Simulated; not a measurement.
# CsI: lattice vibrations and screening, part 2 of 4

The task, for CsI: relax the cell, tighten the relaxation for response calculations, compute its response and get the zone-centre modes.

DFT PBE, scalar-relativistic, plane waves, PAW. Earlier steps stand in the parts before.

## 3. The relaxation

Contents of input.yaml:

```yaml
crystal:
  lattice:
    - [4.5667, 0.0, 0.0]
    - [0.0, 4.5667, 0.0]
    - [0.0, 0.0, 4.5667]
  atoms:
    - { symbol: Cs, position: [0.0, 0.0, 0.0] }
    - { symbol: I, position: [0.5, 0.5, 0.5] }
basis:
  ecutwfc: 240.0
kpoints:
  mp_grid: { grid: [6, 6, 6] }
hamiltonian:
  xc: pbe
scf:
  occupations: { method: gaussian, width: 0.02 }
output:
  forces: true
  stress: true
  eigenvalues: true
relax:
  adjacent_minimum: "off"
  f_tol: 0.005
  max_steps: 80
  cell: { stress_tol: 0.05 }
```

Run with:

```console
> dft run input.yaml --threads 1 --pin off --max-ram 2560MiB --backend cpu --events-out ev --progress --plain --runs-dir out
```

The program printed:

```text
Warning: basis.ecutwfc = 240 eV is below the records' recommended 420 eV, and the density's cutoff is lower with it unless basis.ecutrho_ratio is high enough to keep the records' density cutoff: compare with a run at a higher cutoff
Warning: RAYON_NUM_THREADS=1 ignored (pool sized by the plan → 1); use --threads N
Engine: dft, x86_64-unknown-linux-gnu
Pseudopotentials: kind: paw
Pseudopotential: Cs, paw, valence charge 9, recommended cutoff 420 eV (normal), Cs.paw
Pseudopotential: I, paw, valence charge 17, recommended cutoff 420 eV (normal), I.paw
Functional definition: PBE
  parameter kappa = 0.804
  parameter beta = 0.06672455060314922
  exchange = pbe_x(kappa = kappa, mu = beta*pi^2/3)
  correlation = pbe_c(beta = beta)
Crystal: 2 atoms, lattice volume = 95.237 Å³
Basis set: ecut = 240 eV, 799 PW (Γ), exchange–correlation on 48×48×48 points (8 copies of the dense FFT grid, shifted against one another)
Bands: 17, of which v1, the nominal top of the filled ones, is band 13 counted from 1 (12 counted from 0)
Symmetry: 48 space group operations
Space group: Pm-3m (ITA 221), of the structure as read, at distance tolerance 4.6e-5 Å
k-points: 20 of 216
Non-local potential: Cs, projectors of the file, l = 0: 3, l = 1: 2, l = 2: 2, l = 3: 2
Non-local potential: I, projectors of the file, l = 0: 2, l = 1: 2, l = 2: 2, l = 3: 2
PAW form: soft (Blöchl's): semilocal exchange-correlation on the pseudo side does not see the compensation charge
PAW one-centre angular grid: Cs, 194 points (default); XC on 64 Gauss nodes
PAW one-centre angular grid: I, 590 points (default); XC on 64 Gauss nodes
Initial density: superposition of atomic densities (neutral atoms: chi_scale 0, normalization atom), corrected by the library's trained network
Initial wavefunctions: pseudopotential atomic-orbital guess
Functional: x = pbe(κ = 0.804, μ = 0.2195149727645171), c = pbe(β = 0.06672455060314922)
SCF iter   1: F=—  HF=-13185.190635 eV  |F-HF|=—  |Δ(HF+E_count)|=         —  Δρ=7.15e-3  dr2=1.94e-2  ethr=1.77e-3  ⟨swp⟩=6.0  Hψ=1839  notcnv=0
preconditioner: auto → Resta (q_TF=auto, 2.197 Å⁻¹)  ε∞=2.7  [insulator: Δε(μ)=3.874 eV  Ē_g=10.849 eV  σ=0.020 eV  W_gap=1.00  n_scr=18 (ndim 8)  ℏωp=14.2 eV  f_vac=0.030  D(μ)=0.00/eV (n_scr^D=0)  ε∞_Penn≈2.7]
SCF iter   2: F=—  HF=-13185.165098 eV  |F-HF|=—  |Δ(HF+E_count)|=   2.55e-2  Δρ=2.72e-3  dr2=2.05e-3  ethr=7.47e-5  ⟨swp⟩=2.4  Hψ=848  notcnv=0
SCF iter   3: F=—  HF=-13185.163970 eV  |F-HF|=—  |Δ(HF+E_count)|=   1.13e-3  Δρ=6.07e-4  dr2=2.35e-4  ethr=7.88e-6  ⟨swp⟩=2.0  Hψ=676  notcnv=0
SCF iter   4: F=—  HF=-13185.164007 eV  |F-HF|=—  |Δ(HF+E_count)|=   3.70e-5  Δρ=6.58e-5  dr2=6.86e-6  ethr=9.03e-7  ⟨swp⟩=2.0  Hψ=408  notcnv=0
SCF iter   5: F=—  HF=-13185.164062 eV  |F-HF|=—  |Δ(HF+E_count)|=   5.48e-5  Δρ=1.93e-5  dr2=2.02e-7  ethr=2.64e-8  ⟨swp⟩=2.0  Hψ=480  notcnv=0
SCF iter   6: F=-13185.164062 eV  HF=-13185.164062 eV  |F-HF|=1.44e-8  |Δ(HF+E_count)|=   1.79e-7  Δρ=3.02e-6  dr2=1.02e-8  ethr=3.85e-10  ⟨swp⟩=6.5  Hψ=1551  notcnv=0
SCF 1 converged in 6 iterations: F = -13185.164062 eV  dr2 = 1.02e-8
relax step   1: F+E_penalty+E_count = -13185.16406219 eV  Δ(F+E_penalty+E_count) = +0.000e0 eV  max|allowed force component| = 1.640e-28 eV/Å  Δτ_max = 0.0000 Å  P = +0.608 GPa  Ω = 95.237 Å³  (6 SCF iters, dr2 threshold 1.00e-7 eV, accepted)
[... from here on, the SCF cycles and remarks between the steps are left out ...]
relax step   2: F+E_penalty+E_count = -13184.96454223 eV  Δ(F+E_penalty+E_count) = +1.995e-1 eV  max|allowed force component| = 4.651e-30 eV/Å  Δτ_max = 0.0000 Å  P = -1.729 GPa  Ω = 96.884 Å³  energy of the carried Pulay correction = -1.938e-1 eV  (5 SCF iters, dr2 threshold 2.00e-7 eV, rejected (line search))
relax step   3: F+E_penalty+E_count = -13185.11475726 eV  Δ(F+E_penalty+E_count) = +4.930e-2 eV  max|allowed force component| = 4.289e-30 eV/Å  Δτ_max = 0.0000 Å  P = +0.014 GPa  Ω = 95.660 Å³  energy of the carried Pulay correction = -5.013e-2 eV  (7 SCF iters, accepted)
relax step   4: F+E_penalty+E_count = -13185.14069678 eV  Δ(F+E_penalty+E_count) = -2.594e-2 eV  max|allowed force component| = 3.123e-30 eV/Å  Δτ_max = 0.0000 Å  P = +0.569 GPa  Ω = 95.660 Å³  stress off target by 5.69e-1 GPa  SCF on the basis re-selected at this cell (its energy is not comparable with the rows above)  (5 SCF iters)
relax step   5: F+E_penalty+E_count = -13185.09263183 eV  Δ(F+E_penalty+E_count) = +4.806e-2 eV  max|allowed force component| = 2.932e-29 eV/Å  Δτ_max = 0.0000 Å  P = +0.266 GPa  Ω = 96.068 Å³  energy of the carried Pulay correction = -4.913e-2 eV  (4 SCF iters, dr2 threshold 2.00e-7 eV, accepted)
relax step   6: F+E_penalty+E_count = -13185.04912744 eV  Δ(F+E_penalty+E_count) = +4.350e-2 eV  max|allowed force component| = 4.273e-30 eV/Å  Δτ_max = 0.0000 Å  P = -0.006 GPa  Ω = 96.428 Å³  energy of the carried Pulay correction = -9.292e-2 eV  (4 SCF iters, dr2 threshold 1.77e-7 eV, accepted)
relax step   7: F+E_penalty+E_count = -13185.14909239 eV  Δ(F+E_penalty+E_count) = -9.996e-2 eV  max|allowed force component| = 1.019e-30 eV/Å  Δτ_max = 0.0000 Å  P = +0.443 GPa  Ω = 96.428 Å³  stress off target by 4.43e-1 GPa  SCF on the basis re-selected at this cell (its energy is not comparable with the rows above)  (8 SCF iters)
relax step   8: F+E_penalty+E_count = -13185.07943213 eV  Δ(F+E_penalty+E_count) = +6.966e-2 eV  max|allowed force component| = 4.043e-30 eV/Å  Δτ_max = 0.0000 Å  P = +0.040 GPa  Ω = 97.018 Å³  energy of the carried Pulay correction = -7.055e-2 eV  (4 SCF iters, dr2 threshold 2.00e-7 eV, accepted)
relax step   9: F+E_penalty+E_count = -13185.15989858 eV  Δ(F+E_penalty+E_count) = -8.047e-2 eV  max|allowed force component| = 3.155e-30 eV/Å  Δτ_max = 0.0000 Å  P = +0.337 GPa  Ω = 97.018 Å³  stress off target by 3.37e-1 GPa  SCF on the basis re-selected at this cell (its energy is not comparable with the rows above)  (6 SCF iters)
relax step  10: F+E_penalty+E_count = -13185.07847605 eV  Δ(F+E_penalty+E_count) = +8.142e-2 eV  max|allowed force component| = 3.040e-30 eV/Å  Δτ_max = 0.0000 Å  P = -0.127 GPa  Ω = 97.711 Å³  energy of the carried Pulay correction = -8.188e-2 eV  (4 SCF iters, dr2 threshold 2.00e-7 eV, accepted)
relax step  11: F+E_penalty+E_count = -13185.10350862 eV  Δ(F+E_penalty+E_count) = -2.503e-2 eV  max|allowed force component| = 2.399e-30 eV/Å  Δτ_max = 0.0000 Å  P = +0.015 GPa  Ω = 97.501 Å³  energy of the carried Pulay correction = -5.692e-2 eV  (3 SCF iters, dr2 threshold 4.01e-8 eV, accepted)
relax step  12: F+E_penalty+E_count = -13185.14502253 eV  Δ(F+E_penalty+E_count) = -4.151e-2 eV  max|allowed force component| = 5.982e-30 eV/Å  Δτ_max = 0.0000 Å  P = +0.310 GPa  Ω = 97.501 Å³  stress off target by 3.10e-1 GPa  SCF on the basis re-selected at this cell (its energy is not comparable with the rows above)  (6 SCF iters)
relax step  13: F+E_penalty+E_count = -13185.09101579 eV  Δ(F+E_penalty+E_count) = +5.401e-2 eV  max|allowed force component| = 3.106e-30 eV/Å  Δτ_max = 0.0000 Å  P = +0.005 GPa  Ω = 97.961 Å³  energy of the carried Pulay correction = -5.446e-2 eV  (4 SCF iters, dr2 threshold 2.00e-7 eV, accepted)
relax step  14: F+E_penalty+E_count = -13185.15624819 eV  Δ(F+E_penalty+E_count) = -6.523e-2 eV  max|allowed force component| = 5.785e-30 eV/Å  Δτ_max = 0.0000 Å  P = +0.273 GPa  Ω = 97.961 Å³  stress off target by 2.73e-1 GPa  SCF on the basis re-selected at this cell (its energy is not comparable with the rows above)  (6 SCF iters)
relax step  15: F+E_penalty+E_count = -13185.10696816 eV  Δ(F+E_penalty+E_count) = +4.928e-2 eV  max|allowed force component| = 2.465e-30 eV/Å  Δτ_max = 0.0000 Å  P = -0.002 GPa  Ω = 98.384 Å³  energy of the carried Pulay correction = -4.964e-2 eV  (4 SCF iters, dr2 threshold 1.86e-7 eV, accepted)
relax step  16: F+E_penalty+E_count = -13185.15636673 eV  Δ(F+E_penalty+E_count) = -4.940e-2 eV  max|allowed force component| = 1.085e-30 eV/Å  Δτ_max = 0.0000 Å  P = +0.227 GPa  Ω = 98.384 Å³  stress off target by 2.27e-1 GPa  SCF on the basis re-selected at this cell (its energy is not comparable with the rows above)  (8 SCF iters)
relax step  17: F+E_penalty+E_count = -13185.11547285 eV  Δ(F+E_penalty+E_count) = +4.089e-2 eV  max|allowed force component| = 4.322e-30 eV/Å  Δτ_max = 0.0000 Å  P = +0.003 GPa  Ω = 98.737 Å³  energy of the carried Pulay correction = -4.115e-2 eV  (4 SCF iters, dr2 threshold 1.29e-7 eV, accepted)
relax step  18: F+E_penalty+E_count = -13185.17240002 eV  Δ(F+E_penalty+E_count) = -5.693e-2 eV  max|allowed force component| = 8.382e-30 eV/Å  Δτ_max = 0.0000 Å  P = +0.196 GPa  Ω = 98.737 Å³  stress off target by 1.96e-1 GPa  SCF on the basis re-selected at this cell (its energy is not comparable with the rows above)  (6 SCF iters)
relax step  19: F+E_penalty+E_count = -13185.13697353 eV  Δ(F+E_penalty+E_count) = +3.543e-2 eV  max|allowed force component| = 7.346e-30 eV/Å  Δτ_max = 0.0000 Å  P = +0.001 GPa  Ω = 99.045 Å³  energy of the carried Pulay correction = -3.562e-2 eV  (4 SCF iters, dr2 threshold 9.61e-8 eV, accepted)
relax step  20: F+E_penalty+E_count = -13185.17069107 eV  Δ(F+E_penalty+E_count) = -3.372e-2 eV  max|allowed force component| = 2.005e-30 eV/Å  Δτ_max = 0.0000 Å  P = +0.174 GPa  Ω = 99.045 Å³  stress off target by 1.74e-1 GPa  SCF on the basis re-selected at this cell (its energy is not comparable with the rows above)  (6 SCF iters)
relax step  21: F+E_penalty+E_count = -13185.13901847 eV  Δ(F+E_penalty+E_count) = +3.167e-2 eV  max|allowed force component| = 6.426e-30 eV/Å  Δτ_max = 0.0000 Å  P = +0.000 GPa  Ω = 99.321 Å³  energy of the carried Pulay correction = -3.182e-2 eV  (4 SCF iters, dr2 threshold 7.57e-8 eV, accepted)
relax step  22: F+E_penalty+E_count = -13185.15786093 eV  Δ(F+E_penalty+E_count) = -1.884e-2 eV  max|allowed force component| = 9.425e-30 eV/Å  Δτ_max = 0.0000 Å  P = +0.165 GPa  Ω = 99.321 Å³  stress off target by 1.65e-1 GPa  SCF on the basis re-selected at this cell (its energy is not comparable with the rows above)  (5 SCF iters)
relax step  23: F+E_penalty+E_count = -13185.12748238 eV  Δ(F+E_penalty+E_count) = +3.038e-2 eV  max|allowed force component| = 2.198e-30 eV/Å  Δτ_max = 0.0000 Å  P = -0.001 GPa  Ω = 99.585 Å³  energy of the carried Pulay correction = -3.051e-2 eV  (4 SCF iters, dr2 threshold 6.80e-8 eV, accepted)
relax step  24: F+E_penalty+E_count = -13185.16903486 eV  Δ(F+E_penalty+E_count) = -4.155e-2 eV  max|allowed force component| = 9.433e-30 eV/Å  Δτ_max = 0.0000 Å  P = +0.112 GPa  Ω = 99.585 Å³  stress off target by 1.12e-1 GPa  SCF on the basis re-selected at this cell (its energy is not comparable with the rows above)  (8 SCF iters)
relax step  25: F+E_penalty+E_count = -13185.14862227 eV  Δ(F+E_penalty+E_count) = +2.041e-2 eV  max|allowed force component| = 5.548e-29 eV/Å  Δτ_max = 0.0000 Å  P = +0.002 GPa  Ω = 99.763 Å³  energy of the carried Pulay correction = -2.048e-2 eV  (4 SCF iters, dr2 threshold 3.14e-8 eV, accepted)
relax step  26: F+E_penalty+E_count = -13185.16681868 eV  Δ(F+E_penalty+E_count) = -1.820e-2 eV  max|allowed force component| = 2.656e-29 eV/Å  Δτ_max = 0.0000 Å  P = +0.093 GPa  Ω = 99.763 Å³  stress off target by 9.31e-2 GPa  SCF on the basis re-selected at this cell (its energy is not comparable with the rows above)  (5 SCF iters)
relax step  27: F+E_penalty+E_count = -13185.14956652 eV  Δ(F+E_penalty+E_count) = +1.725e-2 eV  max|allowed force component| = 1.288e-29 eV/Å  Δτ_max = 0.0000 Å  P = -0.000 GPa  Ω = 99.914 Å³  energy of the carried Pulay correction = -1.730e-2 eV  (4 SCF iters, dr2 threshold 2.17e-8 eV, accepted)
relax step  28: F+E_penalty+E_count = -13185.15856902 eV  Δ(F+E_penalty+E_count) = -9.002e-3 eV  max|allowed force component| = 2.833e-29 eV/Å  Δτ_max = 0.0000 Å  P = +0.086 GPa  Ω = 99.914 Å³  stress off target by 8.63e-2 GPa  SCF on the basis re-selected at this cell (its energy is not comparable with the rows above)  (5 SCF iters)
relax step  29: F+E_penalty+E_count = -13185.14249240 eV  Δ(F+E_penalty+E_count) = +1.608e-2 eV  max|allowed force component| = 4.207e-30 eV/Å  Δτ_max = 0.0000 Å  P = -0.000 GPa  Ω = 100.055 Å³  energy of the carried Pulay correction = -1.611e-2 eV  (4 SCF iters, dr2 threshold 1.86e-8 eV, accepted)
relax step  30: F+E_penalty+E_count = -13185.18514419 eV  Δ(F+E_penalty+E_count) = -4.265e-2 eV  max|allowed force component| = 1.052e-30 eV/Å  Δτ_max = 0.0000 Å  P = +0.030 GPa  Ω = 100.055 Å³  stress off target by 3.04e-2 GPa  SCF on the basis re-selected at this cell (its energy is not comparable with the rows above)  (5 SCF iters)
basis re-selected at this cell: Δ(F+E_penalty+E_count) = -4.265e-2 eV, ΔP = +0.030 GPa vs the last step (what re-selecting the basis moved, of the pressure what is left beyond the Pulay correction that the steps carried, after the strain that the cell walked since its last selection, with what the two solves' SCF thresholds leave and, on support functions, any second-order correction that the steps lacked; it is no measure of the basis error at this ecutwfc). This SCF's stress stands 3.04e-2 GPa from its target on what of the cell is left free (relax.cell.stress_tol is 5.00e-2 GPa) and its largest allowed force component is 1.05e-30 eV/Å (relax.f_tol is 5.00e-3 eV/Å): within both
SCF converged after 5 iterations
Free energy (F): -13185.185144 eV
Harris-Foulkes:  -13185.185144 eV  (|F-HF|=3.64e-12)
Internal energy: -13185.185144 eV  (E = F + TS)
E sigma→0 (E₀):  -13185.185144 eV
Fermi energy:    5.403483 eV
--- Per-component energies (eV) ---
  E_band       = -449.166888
  E_kinetic    = 338.212634
  E_local      = -2502.057629  (includes V_loc(G=0)·N_el)
  E_nonlocal   = -63.520777
  E_hartree    = 1238.256898
  E_xc         = -303.941949
  E_vxc        = -256.979172  (∫ρ·V_xc dr)
  E_paw        = -9883.458843  (= ΣΔE_a)
  E_vpaw       = -441.338232  (= ΣTr[D̂ρ^β])
  E_aug_tail   = 0.002565  (compensation charges beyond the density's cutoff)
  E_ewald      = -2008.678043
  E_smearing   = -0.000000  (= −TS)
  E_closure    = -0.000000  (closes the sum)
  Σ components = -13185.185144   (vs F -13185.185144, Δ=0.00e0)
--- Forces (eV/Å), atoms counted from 1 ---
  atom   1  Cs     0.00000000    -0.00000000     0.00000000
  atom   2  I     -0.00000000     0.00000000    -0.00000000
  max |Σ_I F_I| component: 2.10e-30 eV/Å
--- Stress (GPa, compression-positive) ---
        0.030408      -0.000000       0.000000
       -0.000000       0.030408      -0.000000
        0.000000      -0.000000       0.030408
  P = ⅓ Tr σ = 0.0304 GPa (0.304 kbar)
--- Band table (eV; the first three rows and the last of 20) ---
  k-point 0: bands = ["-39.6830", "-39.6830", "-39.6830", "-39.6544", "-39.6544", "-16.9050", "-7.0844", "-3.6030", "-3.6030", "-3.6030", "3.4520", "3.4520", "3.4520", "7.2621", "7.8113", "7.8113", "11.2220"]
  k-point 1: bands = ["-39.6714", "-39.6714", "-39.6661", "-39.6633", "-39.6528", "-16.9000", "-7.0837", "-3.6409", "-3.5902", "-3.5902", "3.0268", "3.4248", "3.4248", "7.8242", "7.9685", "8.3555", "11.1340"]
  k-point 2: bands = ["-39.6796", "-39.6615", "-39.6615", "-39.6610", "-39.6459", "-16.8902", "-7.0846", "-3.7080", "-3.5636", "-3.5636", "2.3767", "3.3660", "3.3660", "8.3999", "8.9651", "9.5324", "11.0330"]
  k-point 19: bands = ["-39.6717", "-39.6717", "-39.6497", "-39.6497", "-39.6497", "-16.8502", "-6.8482", "-3.8219", "-3.8219", "-3.8219", "2.3639", "2.3639", "2.3639", "10.5896", "10.5896", "10.5896", "11.1910"]
--- Relaxed structure (17 steps of the walk, 16 accepted, 13 SCFs on fresh bases) ---
  F+E_penalty+E_count = -13185.18514419 eV   max|allowed force component| = 1.052e-30 eV/Å   (the final SCF, on the basis selected at the relaxed cell)
  cell:  # Å, volume = 100.0547 Å³
    - [4.6424344902720724, -5.609270963027824e-33, -2.407412430484045e-34]
    - [-6.443840605595627e-33, 4.6424344902720724, 5.135813185032629e-34]
    - [-2.086424106419506e-34, 5.135813185032629e-34, 4.6424344902720724]
  atoms:
    - { symbol: Cs, position: [3.202362343489796e-46, 1.9977307195819066e-46, 3.595915295247435e-48] }
    - { symbol: I, position: [0.5, 0.5, 0.5] }
```

It took 19 s on 1 thread of Intel Xeon 6975P-C (Granite Rapids), shared host; peak memory 0.37 GiB.

Relaxation path:

```
step  energy from step 1 (eV/cell)  largest force component (eV/Å)  pressure (GPa)  volume (Å³)
   1                        0.0000                          0.0000            0.61        95.24
   2                        0.1995                          0.0000           -1.73        96.88
   3                        0.0493                          0.0000            0.01        95.66
   4                        0.0234                          0.0000            0.57        95.66
   5                        0.0714                          0.0000            0.27        96.07
   6                        0.1149                          0.0000           -0.01        96.43
   7                        0.0150                          0.0000            0.44        96.43
   8                        0.0846                          0.0000            0.04        97.02
   9                        0.0042                          0.0000            0.34        97.02
  10                        0.0856                          0.0000           -0.13        97.71
  11                        0.0606                          0.0000            0.01        97.50
  12                        0.0190                          0.0000            0.31        97.50
  13                        0.0730                          0.0000            0.01        97.96
  14                        0.0078                          0.0000            0.27        97.96
  15                        0.0571                          0.0000            0.00        98.38
  16                        0.0077                          0.0000            0.23        98.38
  17                        0.0486                          0.0000            0.00        98.74
  18                       -0.0083                          0.0000            0.20        98.74
  19                        0.0271                          0.0000            0.00        99.05
  20                       -0.0066                          0.0000            0.17        99.05
  21                        0.0250                          0.0000            0.00        99.32
  22                        0.0062                          0.0000            0.16        99.32
  23                        0.0366                          0.0000            0.00        99.58
  24                       -0.0050                          0.0000            0.11        99.58
  25                        0.0154                          0.0000            0.00        99.76
  26                       -0.0028                          0.0000            0.09        99.76
  27                        0.0145                          0.0000            0.00        99.91
  28                        0.0055                          0.0000            0.09        99.91
  29                        0.0216                          0.0000            0.00       100.05
  30                       -0.0211                          0.0000            0.03       100.05
```

Step 1 is the start. Steps 4, 7, 9, 12, 14, 16, 18, 20 and more each repeat the geometry before them on a plane-wave basis chosen anew, so the energy can jump there without any move. Step 2 was tried and not accepted. The walk judges its steps with a correction for the finite basis (Pulay term) that this column leaves out, so accepted steps can climb here and lower ones be refused. The cutoff lies under the recommended one, as the log warns, so the cell and pressures carry a basis error.

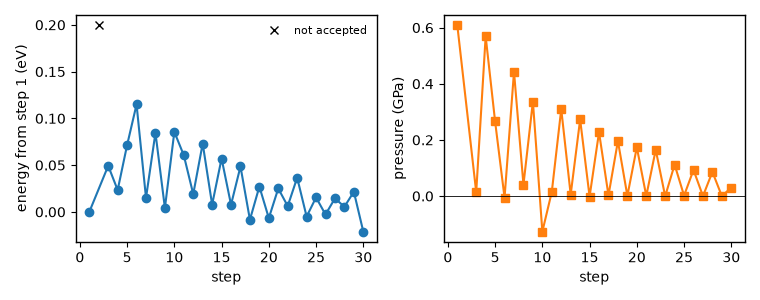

Energy and pressure along the relaxation.

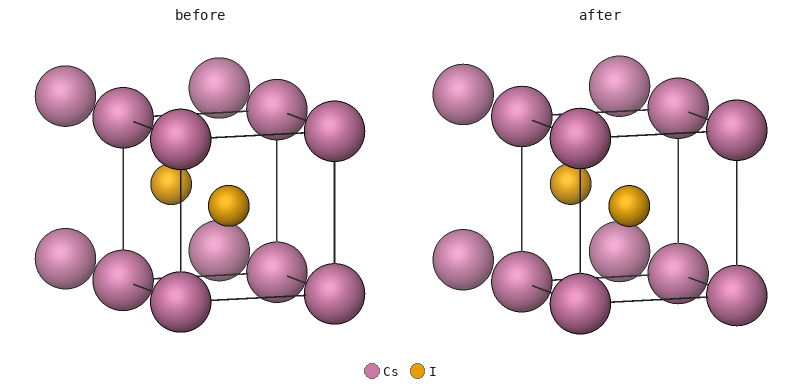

Before and after, at one scale. The change is too small to see at this scale.

|  | before | after | change |
| --- | --- | --- | --- |
| a (Å) | 4.567 | 4.642 | +1.7 % |
| b (Å) | 4.567 | 4.642 | +1.7 % |
| c (Å) | 4.567 | 4.642 | +1.7 % |
| volume (Å³/atom) | 47.62 | 50.03 | +5.1 % |
| shortest distance (Å) | 3.955 | 4.020 | +1.7 % |
| space group (0.01 Å) | Pm-3m | Pm-3m | same |

The run keeps the 48 symmetry operations of the start, so it could not have lowered the symmetry.

(Part 2 of 4 ends here.)
